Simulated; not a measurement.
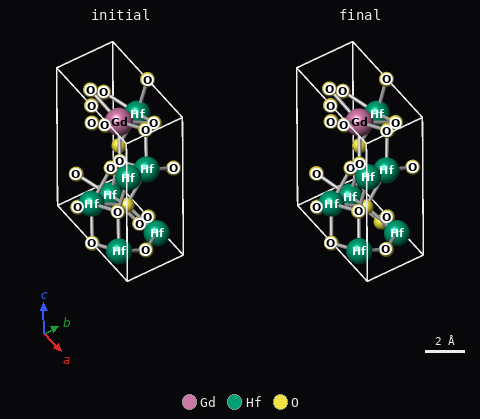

The structure of a defect cell of composition GdHf₇O₁₆ before (left) and after (right) a relaxation, at one scale.

Style: ball-and-stick. Shown: the cell of the calculation (origin shifted), slightly off an axis.

Computed with DFT PBEsol, scalar-relativistic, plane waves, PAW. (plane-wave cutoff 420 eV; k-point mesh 2 × 2 × 2; occupations gaussian; smearing width 0.02 eV; mesh shifted by (0.5, 0.5, 0.5); collinear spin; atoms relaxed in a fixed cell; force threshold 0.03 eV/Å; at most 40 steps)

> Summarise the run.

An O atom moves most: 0.15 Å roughly along [0 −1 −1]. Largest moves by element: O 0.15 Å, Hf 0.06 Å, Gd 0.06 Å. The cell doesn't change. Some distances before and after: Gd–O 2.160 → 2.302 Å, Gd–O 2.134 → 2.270 Å, Gd–O 2.039 → 2.174 Å, Gd–O 2.228 → 2.336 Å. Among the angles between lasting bonds that change: Hf–O–Hf 146.1° → 152.2°, Hf–O–Hf 133.9° → 139.3°, Hf–O–Hf 133.9° → 138.4°. Over 4 geometry steps the energy falls by 0.872 eV per cell of the calculation. The largest force component goes from 2.2 to 0.026 eV/Å.

Limits of the set-up: the periodic images lie only 6.7 Å apart, so the values are limited by the cell's size.

Timing: the PBEsol relaxation behind this (24 atoms in its input) needed 39 s on 8 threads of AMD EPYC 9B14 (Zen 4), with a peak memory of 2.2 GiB. The command was `dft run input.yaml --threads 8 --pin off --max-ram 16384MiB --backend cpu --events-out ev --progress --plain --runs-dir out`. The host was shared with other jobs. The program was a development build.
